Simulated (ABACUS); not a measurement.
**Ti: 7 runs along one coordinate**

System: Ti (P6₃/mmc, 2 atoms in the cell).
Method: Kohn-Sham DFT of a periodic cell, PBEsol, PseudoDojo NC SR 0.4.1 PBEsol standard, no spin polarisation (ABACUS 3.10.1).

The 7 runs differ only in the geometry, by an even scaling of the cell at fixed fractional positions. The structure derives from an entry of the Crystallography Open Database.

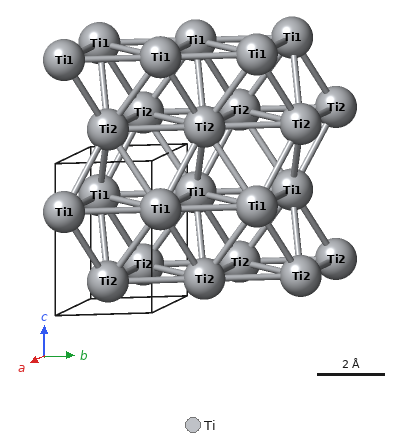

Figure 1. The structure of run 4 (ball-and-stick view of the cell of the calculation, repeated 2 × 3 × 2, seen slightly off an axis; atoms are numbered from 1 in the order of the input). An atom can appear more than once, as a periodic image.

## Input of run 4
```
INPUT_PARAMETERS
suffix              Ti
calculation         scf
basis_type          pw
pseudo_dir          ./
symmetry            1
dft_functional      pbesol
ecutwfc             84
pseudo_rcut         7
nspin               1
nbands              16
ks_solver           dav
smearing_method     fd
smearing_sigma      0.00367493
scf_thr             1e-08
scf_nmax            100
mixing_type         broyden
mixing_beta         0.7
cal_force           1
cal_stress          1
kpar                4
```

## File STRU of run 4
```
ATOMIC_SPECIES
Ti 47.8670 Ti.upf

LATTICE_CONSTANT
1.8897261246

LATTICE_VECTORS
2.9500000000 0.0000000000 0.0000000000
-1.4750000000 2.5547749412 0.0000000000
0.0000000000 0.0000000000 4.6800000000

ATOMIC_POSITIONS
Direct

Ti
0.0
2
0.6666666667 0.3333333333 0.7500000000 1 1 1
0.3333333333 0.6666666667 0.2500000000 1 1 1
```

## File KPT of run 4
```
K_POINTS
0
Gamma
10 10 6 0 0 0
```

Command:
```bash
OMP_NUM_THREADS=1 mpirun -np 4 abacus > log
```

Run 5 differs from it as follows:
```diff
-2.9500000000 0.0000000000 0.0000000000
--1.4750000000 2.5547749412 0.0000000000
-0.0000000000 0.0000000000 4.6800000000
+2.9695369932 0.0000000000 0.0000000000
+-1.4847684966 2.5716944736 0.0000000000
+0.0000000000 0.0000000000 4.7109942807
```

## Results, with one run withheld

```tsv
run	volume per atom (Å³)	free energy per atom, from the lowest run given (meV)	pressure (GPa)
1	16.577	0.00	1.17
2	16.930	0.21	−1.31
3	17.283	5.64	−3.57
4	17.636	15.83	−5.63
5	17.988	?	?
6	18.341	48.81	−9.25
7	18.694	70.87	−10.80
```

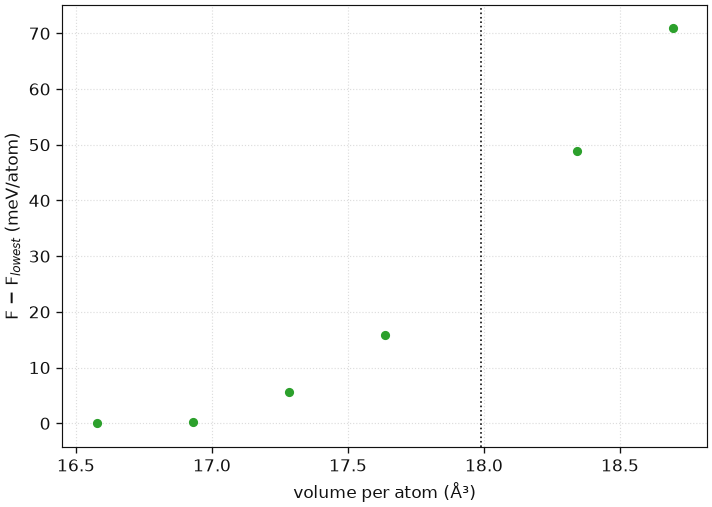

Figure 2. Free energy per atom of the runs given; the dotted line marks run 5.

Fit the runs given and predict run 5.

A cubic polynomial in V^(−2/3) (the Birch–Murnaghan form), fitted to the 6 runs given, misses them by at most 0.01 meV per atom. With x = V^(−2/3) − 0.14807 Å⁻², it reads F = 12.967 − 5731.1 x + 6.1067e+05 x² − 1.0214e+06 x³ (meV per atom). At run 5 it gives 30.33 meV per atom, and the run itself gives 30.35. The slope of the fit gives a pressure −dF/dV of −7.52 GPa there, and the run prints −7.55 GPa. The fit has its minimum at 16.739 Å³ per atom, where V d²F/dV² gives 118 GPa. Cell shape and fractional positions are held, so this is the stiffness under even scaling; the relaxed bulk modulus wasn't computed.

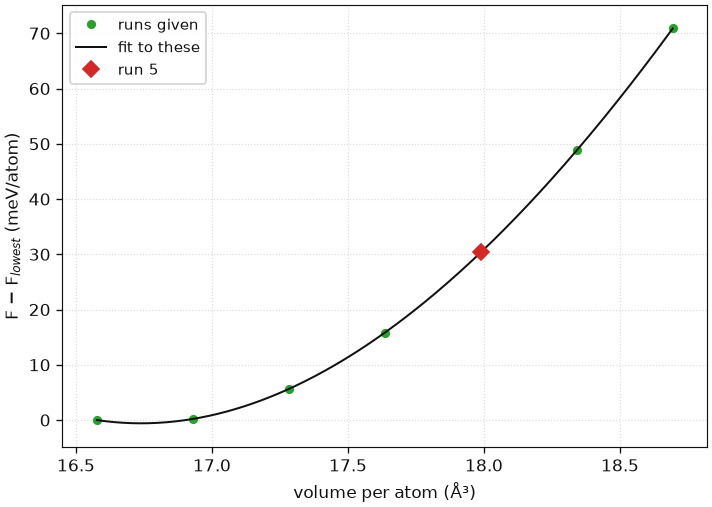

Figure 3. The fit and the withheld run.

## Some lines of the output (run 5)
```
[...]
                             Volume (A^3) = 35.9766
 E_Fermi        0.9822614765         13.3643530061
 E_Fermi        0.9121346631         12.4102287615
 E_Fermi        0.9374176747         12.7542217813
 E_Fermi        0.9356713984         12.7304624733
 E_Fermi        0.9356172856         12.7297262309
 E_Fermi        0.9356456135         12.7301116524
 E_Fermi        0.9356329761         12.7299397123
 E_KS(sigma->0) -237.1983264638      -3227.2487959724
 E_Fermi        0.9356464982         12.7301236893
 final etot is -3227.2587464 eV
 EFERMI = 12.730123689 eV
 TOTAL-PRESSURE: -75.514205 KBAR
 !FINAL_ETOT_IS -3227.2587464079283563 eV
```

Timing: 7 timed runs behind this (PBEsol equation of state; inputs of 2 atoms) took 6.9 to 15 s of wall time each (median 15 s), on 4 MPI ranks of Intel Xeon Platinum 8488C (Sapphire Rapids). The hosts were shared, so the times are rough.
